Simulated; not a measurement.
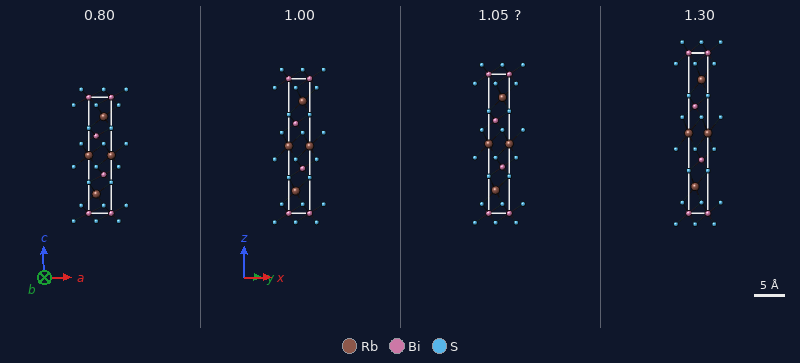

A scan of solid RbBiS2 (R-3m): the ratio of the cell's length along z to its lengths across, counted as 1 for the reference, is changed at fixed volume (a c/a path), with the atoms kept at their fractional coordinates. x, y and z are the Cartesian axes of the input. A ball-and-stick model of the conventional cell (3 times the calculation's cell), seen along the b axis. Lengths and directions refer to the drawn axes.

These are results of DFT PBE, scalar-relativistic, plane waves, PAW, not measurements. Settings: plane-wave cutoff 420 eV; k-point mesh 9 × 9 × 9; occupations gaussian; smearing width 0.05 eV; no spin polarisation. Energies (free energies at the smearing named) are counted from the cell as listed in its source, which wasn't relaxed.

```json
{"axial ratio over its reference value": "0.80", "E − E(ref) (meV/atom)": "88.6"}
{"axial ratio over its reference value": "0.85", "E − E(ref) (meV/atom)": "50.1"}
{"axial ratio over its reference value": "0.92", "E − E(ref) (meV/atom)": "13.6"}
{"axial ratio over its reference value": "0.96", "E − E(ref) (meV/atom)": "2.9"}
{"axial ratio over its reference value": "1.00", "E − E(ref) (meV/atom)": "0.0"}
{"axial ratio over its reference value": "1.05", "E − E(ref) (meV/atom)": "?"}
{"axial ratio over its reference value": "1.10", "E − E(ref) (meV/atom)": "27.5"}
{"axial ratio over its reference value": "1.20", "E − E(ref) (meV/atom)": "103.5"}
{"axial ratio over its reference value": "1.30", "E − E(ref) (meV/atom)": "223.9"}
```

Fill in the missing row.

A straight line between the two neighbours gives 13.8 meV/atom. A cubic through the four nearest rows (0.96, 1.00, 1.10, 1.20) gives, with Lagrange weights, (−0.2790)(2.9) + (0.8437)(0.0) + (0.4821)(27.5) + (−0.0469)(103.5) = 7.6 meV/atom. The calculation gives 7.5 meV/atom, so the cubic is 0.1 meV/atom too high and the straight line 6.3 meV/atom too high, as the curve bends upwards here.

The whole profile:

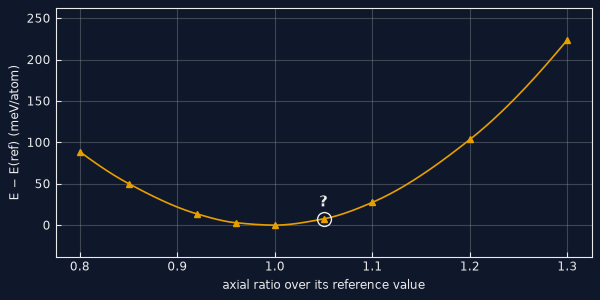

Time and hardware: 9 of the runs behind this (PBE single point; inputs of 4 atoms) took 5.4 to 6.1 s of wall time each (median 5.6 s), on one thread (processor not recorded). Launch command: `dft run input.yaml --threads 1 --pin off --max-ram 1228MiB --backend cpu --events-out ev --progress --plain --runs-dir out`. The program was a development build.
